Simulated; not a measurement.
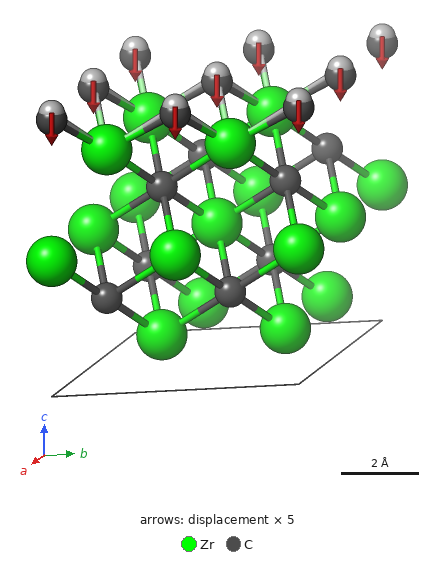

This is a constrained relaxation of a slab of composition ZrC (cut from the Fm-3m phase). The starting structure is drawn faded, the final one solid; red arrows show the displacements, 5 times their true length.

A ball-and-stick model of the cell of the calculation, outlined in the plane, without the vacuum (origin shifted), seen slightly off an axis.

Case: clean slab, lower planes held. The slab is the (1 1 1) face of ZrC. 12 atoms are held fixed.

Level of theory: DFT PBE+D3(BJ), scalar-relativistic, plane waves, PAW.

The input:
```yaml
crystal:
  lattice:
    - [6.6085416879, 0.0, 0.0]
    - [-3.3042708439, 5.7231649837, 0.0]
    - [0.0, 0.0, 22.7448146163]
  atoms:
    - { symbol: Zr, position: [0.1666666667, 0.3333333333, 0.3517285208] }
    - { symbol: Zr, position: [0.1666666667, 0.8333333333, 0.3517285208] }
    - { symbol: Zr, position: [0.6666666667, 0.3333333333, 0.3517285208] }
    - { symbol: Zr, position: [0.6666666667, 0.8333333333, 0.3517285208] }
    - { symbol: C, position: [0.3333333333, 0.1666666667, 0.4110371125] }
    - { symbol: C, position: [0.3333333333, 0.6666666667, 0.4110371125] }
    - { symbol: C, position: [0.8333333333, 0.1666666667, 0.4110371125] }
    - { symbol: C, position: [0.8333333333, 0.6666666667, 0.4110371125] }
    - { symbol: Zr, position: [0.5, 0.5, 0.4703457042] }
    - { symbol: Zr, position: [0.5, 0.0, 0.4703457042] }
    - { symbol: Zr, position: [0.0, 0.5, 0.4703457042] }
    - { symbol: Zr, position: [0.0, 0.0, 0.4703457042] }
    - { symbol: C, position: [0.6666666667, 0.3333333333, 0.5296542958] }
    - { symbol: C, position: [0.6666666667, 0.8333333333, 0.5296542958] }
    - { symbol: C, position: [0.1666666667, 0.3333333333, 0.5296542958] }
    - { symbol: C, position: [0.1666666667, 0.8333333333, 0.5296542958] }
    - { symbol: Zr, position: [0.8333333333, 0.6666666667, 0.5889628875] }
    - { symbol: Zr, position: [0.8333333333, 0.1666666667, 0.5889628875] }
    - { symbol: Zr, position: [0.3333333333, 0.6666666667, 0.5889628875] }
    - { symbol: Zr, position: [0.3333333333, 0.1666666667, 0.5889628875] }
    - { symbol: C, position: [0.0, 0.5, 0.6482714792] }
    - { symbol: C, position: [0.0, 0.0, 0.6482714792] }
    - { symbol: C, position: [0.5, 0.5, 0.6482714792] }
    - { symbol: C, position: [0.5, 0.0, 0.6482714792] }
basis:
  ecutwfc: 420
kpoints:
  mp_grid: { grid: [3, 3, 1] }
hamiltonian:
  xc: pbe
  dispersion: d3bj
scf:
  occupations: { method: gaussian, width: 0.1 }
output:
  forces: true
  eigenvalues: true
  write_density: true
  write_potential: true
  elf: true
  volumetric_format: npy
relax:
  adjacent_minimum: "off"
  f_tol: 0.03
  max_steps: 70
  constraints: [{ sites: [0, 1, 2, 3, 4, 5, 6, 7, 8, 9, 10, 11] }]
efield:
  axis: 3
  dipole_correction: true
  ramp_width: 0.04
```

Command:
```bash
dft run input.yaml --threads 4 --pin off --max-ram 10240MiB --backend cpu --events-out ev --progress --plain --runs-dir out
```

Which element moves most?

Answer. Carbon: up to 0.18 Å, against 0.01 Å for zirconium.

Describe the change and its energy.

Answer. Over 4 geometry steps the energy falls by 0.451 eV per cell of the calculation. The largest force component left free by the constraints goes from 1.2 to 0.0065 eV/Å. The largest moves, 0.18 Å, are those of C21, C22, C23 and C24. C21 goes along the normal (−c). Largest moves by element: C 0.18 Å, Zr 0.01 Å. The cell doesn't change. Some distances before and after: Zr17–C21 2.336 → 2.234 Å, C13–Zr17 2.336 → 2.344 Å, Zr10–Zr18 3.304 → 3.309 Å. Bond angles that change, for instance: C22–Zr20–C23 90.0° → 95.4°, Zr17–C21–Zr18 90.0° → 95.4°, C13–Zr20–C22 180.0° → 175.9°.

Time and hardware: a run of the PBE+D3(BJ) relaxation behind this (24 atoms in its input) took 43 s on 4 threads of Arm Neoverse V2, with a peak memory of 1.6 GiB. The host was shared with other jobs. The program was a development build.
